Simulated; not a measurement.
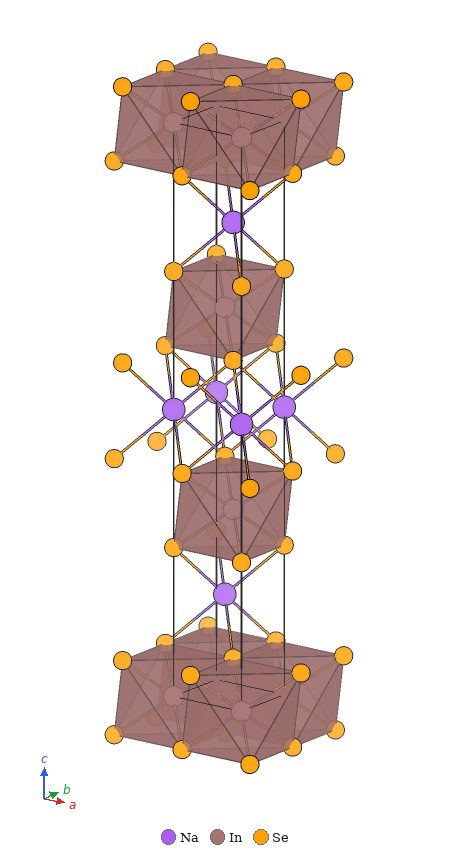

The structure above is drawn in polyhedral style and viewed slightly off an axis. Thin lines show the conventional unit cell, with boundary atoms drawn in all their periodic places. A few atoms beyond the faces are included.

NaInSe$_{2}$, α-NaFeO₂ type, space group R-3m (No. 166), a = 3.998 Å, b = 3.998 Å, c = 20.875 Å, α = 90.00°, β = 90.00°, γ = 120.00°. The model was built from a structure as deposited in the Crystallography Open Database. Earlier steps of the study may have refined or changed the cell and positions. A calculation with the program used it as input.

This one geometry was computed with an electronic-structure code (DFT, plane waves, PAW) at four levels of theory: PBE, PBE with spin-orbit coupling, r2SCAN and LDA. It was relaxed beforehand with r2SCAN.

Which level gives the highest pressure at this volume, and what does that say about its equilibrium volume?

Highest: PBE (1.7 GPa) and PBE with spin-orbit coupling (1.7 GPa), which points to the largest equilibrium volume. Lowest, with the smallest volume: LDA (-2.6 GPa). Levels within 0.5 GPa of each other can't be told apart.

How does the band gap change with the level of theory?

LDA: a gap of 0.87 eV, indirect; PBE with spin-orbit coupling: a gap of 1.03 eV, indirect; PBE: a gap of 1.08 eV, indirect; r2SCAN: a gap of 1.49 eV, indirect.

Collect the results in a table.

| level | cutoff (eV) | k-mesh of the run's cell | gap (eV) | pressure (GPa) |
| --- | --- | --- | --- | --- |
| PBE | 420 | 8×8×8 | 1.08 | 1.7 |
| PBE with spin-orbit coupling | 420 | 8×8×8 | 1.03 | 1.7 |
| r2SCAN | 500 | 8×8×8 | 1.49 | 0.0 |
| LDA | 420 | 8×8×8 | 0.87 | -2.6 |

Gaps are taken on the k-mesh, the band path or extra points of each run.

Cost: 4 timed runs behind this (inputs of 4 atoms) took 5.7 to 44 s of wall time each, on 2 threads (processor not recorded). For example: PBE band structure, 5.7 s; LDA single point, 6.7 s; r2SCAN single point, 10 s. Launch command: `dft run input.yaml --threads 2 --pin off --max-ram 2211MiB --backend cpu --events-out ev --progress --plain --runs-dir out`. Each time covers all that its run computed. The program was a development build.
